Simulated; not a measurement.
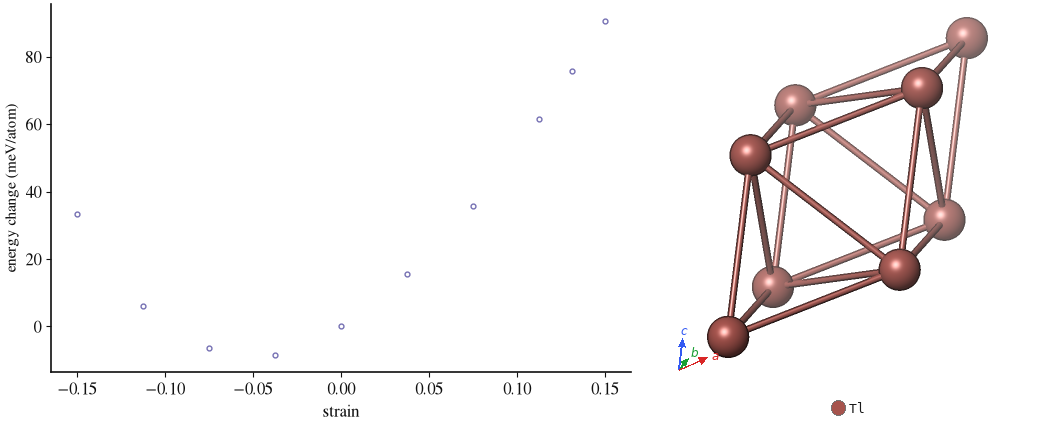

Plotted: energy change against strain for Tl, space group Fm-3m (No. 225). The cell is drawn beside the plot.

The given structure:
```yaml
crystal:
  lattice:
    - [0.00000, 2.46634, 2.46634]
    - [2.46634, 0.00000, 2.46634]
    - [2.46634, 2.46634, 0.00000]
  atoms:
    - { symbol: Tl, position: [0.00000, 0.00000, 0.00000] }
```

How it was computed, with an electronic-structure code: homogeneous strain of a crystal along one Voigt pattern with engineering shear, fractional coordinates fixed, by plane-wave density functional theory with PAW datasets, free energies less that of the undisturbed cell, pressure positive in compression; scalar-relativistic. Level: PBEsol, no spin polarisation.

```csv
setting,value
wave cutoff,420 eV
k mesh,16×16×16
occupations,Gaussian
smearing width,0.15 eV
k shift,"(0, 0, 0) (mesh steps)"
start,as given
strain pattern,"(0, 1, 0, 0, 0, 0) (xx yy zz yz xz xy with engineering shear)"
```

From this curve and the settings, what does the calculation give for the tensile stress summed over the strain pattern and pressure at the same points?

The tensile stress summed over the strain pattern rises from −5.203 GPa at strain −0.1500 to 4.256 GPa at 0.1500, and changes sign near −0.049. The pressure falls from 5.382 GPa at strain −0.1500 to −4.161 GPa at 0.1500, and changes sign near −0.054.

| strain | tensile stress summed over the strain pattern (GPa) | pressure (GPa) |
| --- | --- | --- |
| −0.1500 | −5.203 | 5.382 |
| −0.1125 | −2.702 | 2.824 |
| −0.0750 | −0.977 | 0.865 |
| −0.0375 | 0.437 | −0.684 |
| 0.0000 | 1.856 | −1.856 |
| 0.0375 | 2.509 | −2.717 |
| 0.0750 | 3.291 | −3.376 |
| 0.1125 | 4.005 | −3.853 |
| 0.1312 | 4.170 | −4.022 |
| 0.1500 | 4.256 | −4.161 |

Note: reference crystal is not relaxed.

Timing: 10 of the runs behind this (PBEsol single point) took 3.2 to 9.5 s of wall time each (median 7.5 s), on one thread (processor not recorded). The program was a development build.
